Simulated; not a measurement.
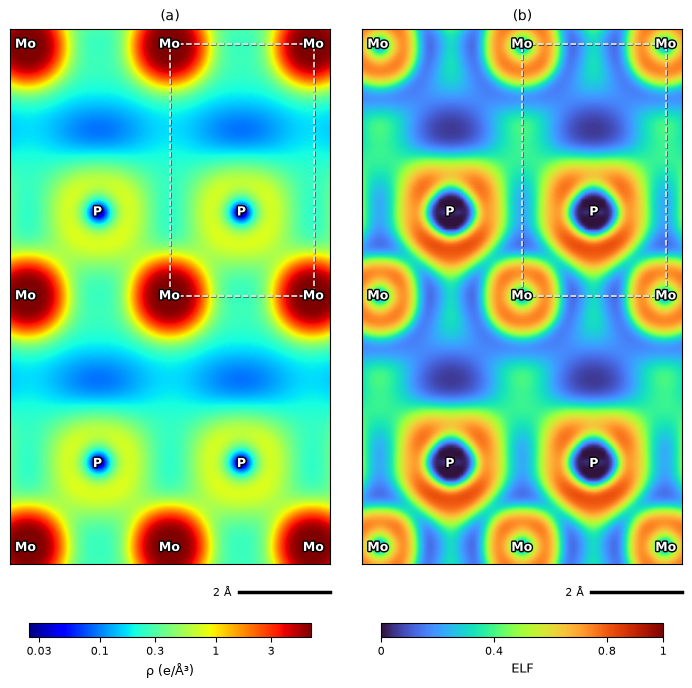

Figure. MoP. (a) valence pseudo-density; (b) ELF on the (110) plane of the conventional cell.

Space group P-6m2; computed pressure about 3 GPa in this cell; computed without spin polarisation.

Theory: DFT PBEsol, scalar-relativistic, plane waves, PAW.

Question: Describe what can be read from this map.

Answer:
- The section cuts through Mo and P sites.
- Mo–P (2.43 Å): ρ is about 0.56 e/Å³ halfway; the ELF peaks at about 0.80 in the valence shell of P, 0.8 Å from its nucleus, and is about 0.45 at the midpoint.
- Between the atoms the lowest density in this plane is 0.09 e/Å³.
- The features right at Mo lie inside the PAW spheres, where the map follows smoothed inner orbitals and isn't to be read closely.

Question: Does the calculation make it a metal, or give it a gap?

Answer: It has no gap at the Fermi level in this calculation.

Cost: the PBEsol cell relaxation behind this (2 atoms in its input) took 93 s on one thread of Intel Xeon Platinum 8259CL (Skylake/Cascade Lake), with a peak memory of 0.52 GiB. The host was shared with other jobs. The program was a development build.
